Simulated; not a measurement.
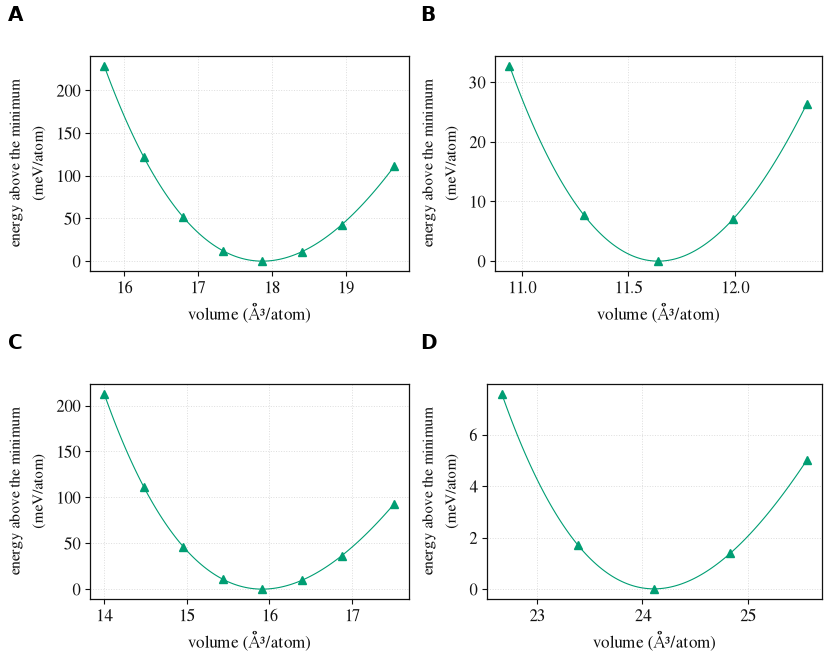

Each panel shows the energy above the minimum against volume for one of these solids: HfW₂, Fd-3m (No. 227); InPt₃, Pm-3m (No. 221); NaWO₃, Pm-3m (No. 221); Se, P3_221 (No. 154).

Method: third-order Birch-Murnaghan fit to density functional energies at scaled volumes of the given relaxed cell, shape and atoms relaxed at each volume (as far as symmetry leaves them free); energies count from the fitted minimum; plane waves with PAW datasets, Γ-centred k mesh. Level: PBEsol, no spin polarisation.

**Match the panels to the solids.**

A is HfW₂ (energy above the minimum from 0.0 meV/atom to 229.1 meV/atom, V0 17.87 Å³/atom, B0 233 GPa); B is NaWO₃ (energy above the minimum from 0.0 meV/atom to 32.8 meV/atom, V0 11.64 Å³/atom, B0 225 GPa); C is InPt₃ (energy above the minimum from 0.0 meV/atom to 213.1 meV/atom, V0 15.91 Å³/atom, B0 228 GPa); D is Se (energy above the minimum from 0.0 meV/atom to 7.6 meV/atom, V0 24.11 Å³/atom, B0 22.6 GPa).

For NaWO₃, limits of the calculation: no spin polarisation, a magnetic state may lie lower.

For Se, limits of the calculation: a crossing between the sampled k points may be missed; pressure derivative unusual.

Time and hardware: 26 of the runs behind this (inputs of 3 to 6 atoms) took 4.2 s to 2.2 min of wall time each (median 6.8 s), on 1 to 4 threads of various Arm Neoverse and Intel Xeon processors. The hosts were shared, so the times are rough. The program was a development build.
